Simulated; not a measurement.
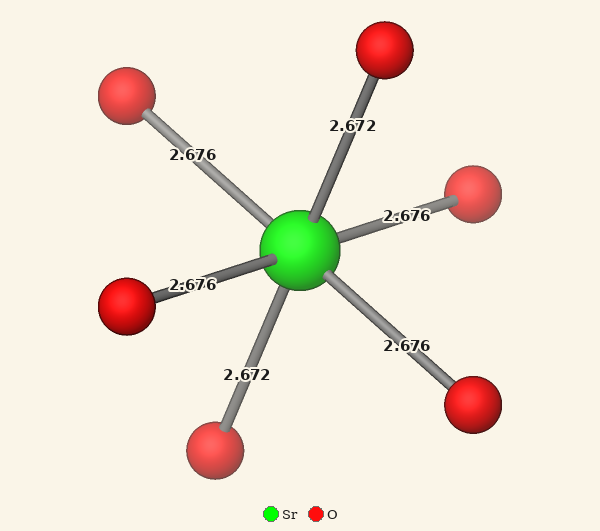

The surroundings of site Sr1 (at 0.000, 0.000, 0.000) in BaSrO2 in space group P4/mmm, with bond lengths in Å.

The cell is taken from the end point of a relaxation at fixed volume with DFT PBE, scalar-relativistic, plane waves, PAW.

```
CELL_PARAMETERS angstrom
3.78387 0.00000 0.00000
0.00000 3.78387 0.00000
0.00000 0.00000 5.34415
ATOMIC_POSITIONS crystal
Ba 0.50000 0.50000 0.50000
Sr 0.00000 0.00000 0.00000
O 0.50000 0.50000 0.00000
O 0.00000 0.00000 0.50000
```

Bond valence s = exp((R0 − d)/b), R0 fitted to published crystal structures with b = 0.37 Å; R0 in Å: Sr2+–O 2.105.

Q: Calculate the bond-valence sum of Sr1 from the bonds drawn.

A: 2 × 0.216 + 4 × 0.214 = 1.29 v.u., against a formal valence of 2: underbonded (bonds long for this ion) by 0.71.

Further R0 (Å): Ba2+–O 2.279.

Q: And over the whole structure?

A:
```tsv
site	x, y, z	formal valence	bond-valence sum	difference
Ba1	0.500, 0.500, 0.500	+2	2.07	0.07
Sr1	0.000, 0.000, 0.000	+2	1.30	-0.70
O1	0.500, 0.500, 0.000	−2	1.56	-0.44
O2	0.000, 0.000, 0.500	−2	1.81	-0.19
```

These sums include all anions within 5 Å. The global instability index (root mean square of the differences over all atoms) is 0.43 v.u.: above 0.2, which by the usual rule of thumb marks a strained structure, or a parameter that doesn't suit the bond. Cells relaxed with PBE tend to have slightly long bonds, which would lower such sums; a cell held at other lengths needn't follow.

Time and hardware: the PBE fixed-volume relaxation behind this (4 atoms in its input) took 15 s of wall time on one thread of Arm Neoverse V1. The command was `dft run input.yaml --threads 1 --pin off --max-ram 2560MiB --backend cpu --events-out ev --progress --plain --runs-dir out`. The host was shared with other jobs. The program was a development build.
